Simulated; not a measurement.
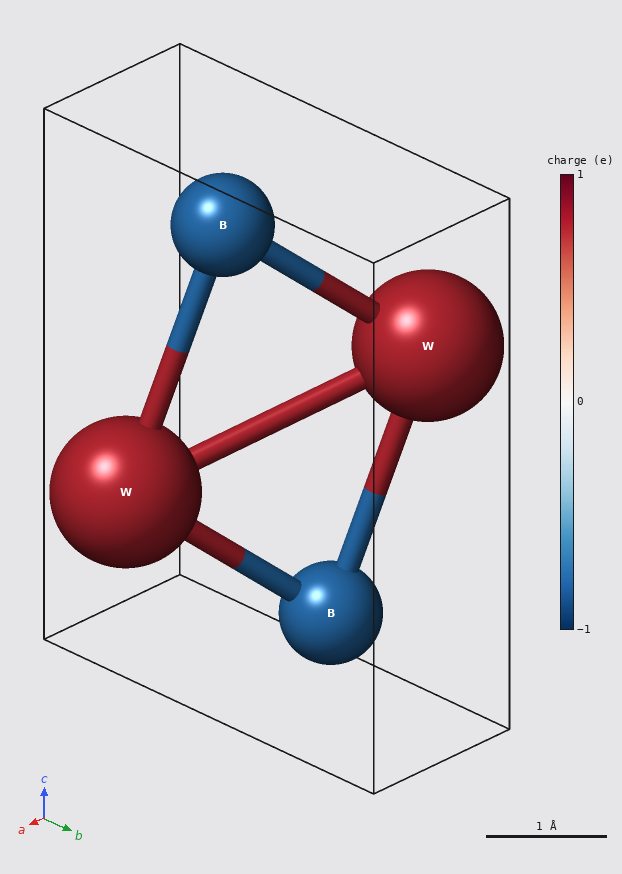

The image is a ball-and-stick drawing of a crystal, viewed slightly off an axis. The cell (the run's own, in a reduced setting) is drawn as a box. The atoms of this BW cell are coloured by their Bader charge.

Computational set-up: DFT PBE, scalar-relativistic, plane waves, PAW, wavefunction cutoff 420 eV, k-points about 0.15 Å⁻¹ apart, Gaussian smearing of 0.1 eV, no spin polarisation.

**Which element is the most positive, and which the most negative?**

Most positive: W; most negative: B. Charges: about B -0.8 e; W +0.8 e.

It goes back to a structure listed in the Materials Project. Earlier steps of the study may have refined or changed the cell and positions. A calculation with the program used it as input.

Cost: the PBE single point behind this (4 atoms in its input) took 2 min (wall time) on one thread of Arm Neoverse V2. The host was shared, so the time is rough. The program was a development build.
